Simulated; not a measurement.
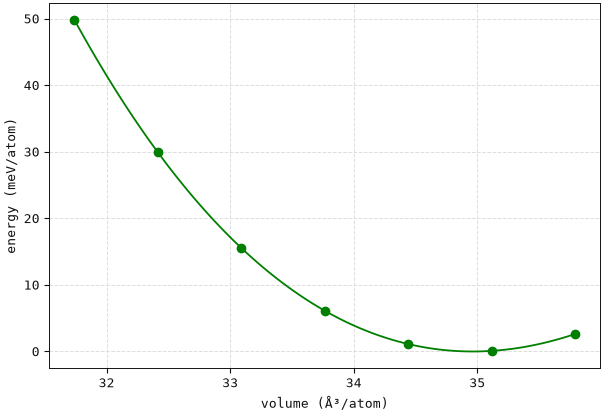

Plotted: energy against volume for Te, space group P3_221 (No. 154).

Starting cell:
```xyz
3
Lattice="4.4469 0.0000 0.0000 -2.2235 3.8512 0.0000 0.0000 0.0000 5.9149" Properties=species:S:1:pos:R:3 pbc="T T T"
Te    1.6254    2.8152    2.9575
Te   -0.5981    1.0360    4.9291
Te    1.1962    0.0000    0.9858
```

Method: plane-wave DFT, no spin polarisation; energies at scaled volumes of the given cell, shape and fractions fixed, counted from the fit's minimum, third-order Birch-Murnaghan fit. Level: PBE.

```csv
setting,value
k mesh,7×7×5
occupations,Fermi–Dirac
smearing width,0.05 eV
potentials,built-in PAW
wave cutoff,420 eV
density cutoff,1680 eV
```

> How stiff is the solid, and where is its volume at rest?

A third-order Birch–Murnaghan fit gives V0 = 34.96 Å³/atom, B0 = 44.8 GPa and B′ = 4.6.

Caveats: the atomic fractions, and in a volume scan the shape, are frozen while scaling, which makes layered, chain and framework solids too stiff.

Run time: the PBE equation of state behind this (3 atoms in its input) took 20 s of wall time on 2 threads of Intel Xeon Platinum 8488C (Sapphire Rapids). The host was shared with other jobs. The program was a development build.
